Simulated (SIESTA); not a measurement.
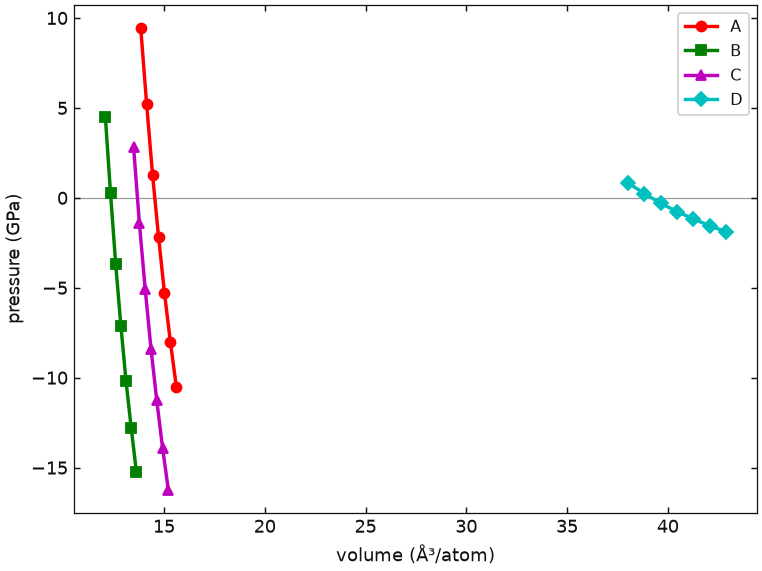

The figure shows the pressure against volume, with one curve for each compound, for BaTiO₃, BaZrO₃, CsPbBr₃ and HfPbO₃ (all in space group Pm-3m (No. 221)). The labels are replaced by letters.

How it was computed, with SIESTA 5.4.2: DFT in numerical atomic orbitals with pseudopotentials, no spin polarisation; energies at scaled volumes of the given cell, shape and fractions fixed, counted from the fit's minimum, third-order Birch-Murnaghan fit. Level: LDA.

```
       setting                                                                     value
   occupations                                                               Fermi–Dirac
smearing width                                                                   0.05 eV
    potentials  PseudoDojo 0.4 standard, converted to PSML, two zetas on semicore shells
```

Q: Which letter stands for which compound?

A: A: BaZrO3; B: BaTiO3; C: HfPbO3; D: CsPbBr3.

Limits of the calculation: mulliken charges of long orbitals; short basis over semicore shells (HfPbO3); spin-orbit coupling left out, heavy elements (HfPbO3, CsPbBr3).

Time and hardware: 4 timed runs behind this (LDA equation of state; inputs of 5 atoms) took 5.5 to 30 min of wall time each, on one thread of various AMD EPYC, Arm Neoverse and Intel Xeon processors. The hosts were shared with other jobs.
